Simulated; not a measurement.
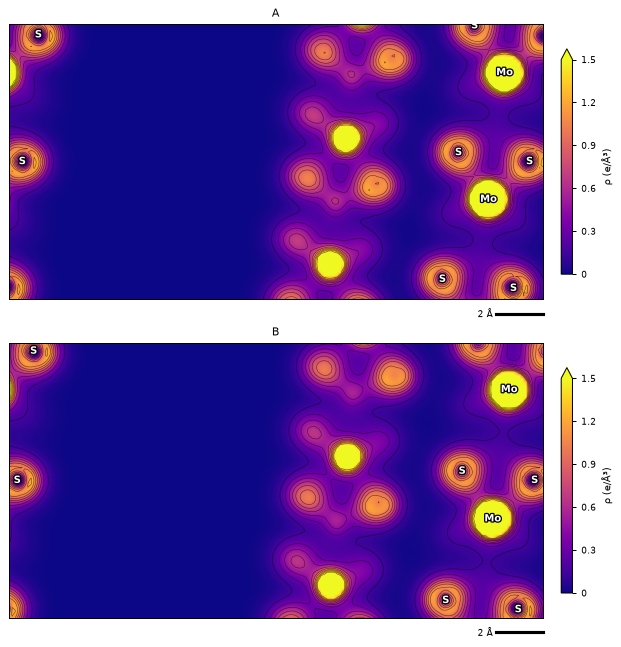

MoS2. The valence electron density of two cells that differ in size, on the (111) plane of each (indices in the axes of the calculation cell), at one length scale and on one colour scale; one has 31.1 and the other 33.0 Å³ an atom.

Computed with an electronic-structure code, Kohn-Sham DFT of a periodic cell, PBEsol with D3(BJ), built-in PAW.

The larger cell:

```
Mo S
1.0
     3.22645    0.00000    0.00000
    -1.61322    2.79419    0.00000
     0.00000    0.00000   21.95571
Mo S
2 4
Direct
  0.33333 0.66667 0.85116
  0.66667 0.33333 0.14884
  0.66667 0.33333 0.77963
  0.33333 0.66667 0.07725
  0.66667 0.33333 0.92275
  0.33333 0.66667 0.22037
```

The smaller cell: a = 3.163 Å, b = 3.163 Å, c = 21.525 Å, α = 90.00°, β = 90.00°, γ = 120.00°.

Question: Which panel shows the smaller cell, and what does the compression change?

Answer: Panel A is the smaller cell, by 6 % in volume. From the larger cell to the smaller, the shortest Mo–S contact goes from 2.44 to 2.39 Å, and the density at its midpoint from 0.58 to 0.63 e/Å³; the pressure goes from −6 to −1.5 GPa; the Kohn–Sham gap goes from 1.3 eV to 1.4 eV.

Run times: of two timed runs behind this (PBEsol+D3(BJ) single point; inputs of 6 atoms), the shorter took 3.5 s of wall time and the longer 3.6 s, on 2 threads of Intel Xeon Platinum 8581C (Emerald Rapids). The hosts were shared, and the program was a development build.
